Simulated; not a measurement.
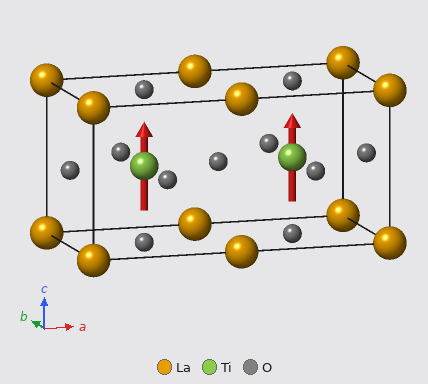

We look at a spheres-only model of the crystal slightly off an axis. The parallelepiped is the simulation cell. Arrows are the site magnetic moments above 0.25 μB (those induced on non-metal atoms are left out); longer means larger, and red and blue are up and down (without spin-orbit coupling the axis itself is arbitrary).

This is one of several states within 2 meV/atom of each other for LaTiO3. Theory: DFT, PAW plane waves, r2SCAN+U. Numerical settings: plane-wave cutoff 500 eV, k-grid 3×6×6, Fermi-Dirac smearing of 0.1 eV, U = 3.82 eV and J = 0.66 eV on Ti d, collinear spins.

Read the magnetic state from the picture.

Ferromagnetic (within this cell). Site moments: 2 Ti +0.6 μB. The net spin moment of the whole cell is 2.0 μB, including what lies between the atoms and on sites without an arrow.

The picture shows a structure as deposited in the Crystallography Open Database, scaled to 103.2 % of the listed volume; the geometry isn't optimised. It went into a calculation with the program.

The run behind this (10 atoms in its input) took 3 min of wall time on 2 threads (processor not recorded). The program was a development build.
